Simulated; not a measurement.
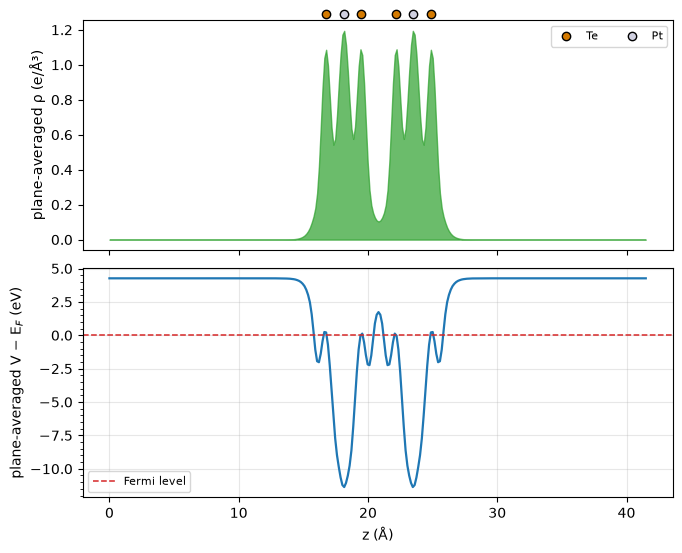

*Te₂Pt (slab). Plane average of the electrostatic potential (local pseudopotential plus Hartree) felt by an electron and of the valence electron density across the slab. Circles mark the heights of the atoms.*

Level of theory: DFT PBE, scalar-relativistic, plane waves, PAW.

Core electrons are frozen (PAW), and the valence fields are smoothed inside the atomic spheres.

```yaml
crystal:
  lattice:
    - [4.05458, 0.00000, 0.00000]
    - [-2.02729, 3.51137, 0.00000]
    - [0.00000, 0.00000, 41.63124]
  atoms:
    - { symbol: Te, position: [0.66667, 0.33333, 0.40167] }
    - { symbol: Pt, position: [0.00000, 0.00000, 0.43521] }
    - { symbol: Te, position: [0.33333, 0.66667, 0.46778] }
    - { symbol: Te, position: [0.66667, 0.33333, 0.53222] }
    - { symbol: Pt, position: [0.00000, 0.00000, 0.56479] }
    - { symbol: Te, position: [0.33333, 0.66667, 0.59833] }
```

How far below the vacuum level is the Fermi level?

The potential is flat in the vacuum, 4.26 eV above the Fermi level; this is the work function, the same on both faces.

What are the slab's thickness and the vacuum gap?

The outermost nuclei are 8.2 Å apart, in 6 atomic planes; the rest of the cell's height, 33.4 Å, is vacuum.

Cost: a run of the PBE cell relaxation behind this (6 atoms in its input) took 67 s of wall time on 2 threads of AMD EPYC 9R45 (Zen 5), with a peak memory of 1.2 GiB. The command was `dft run input.yaml --threads 2 --pin off --max-ram 5120MiB --backend cpu --events-out ev --progress --plain --runs-dir out`. The host was shared, so the time is rough. The program was a development build.
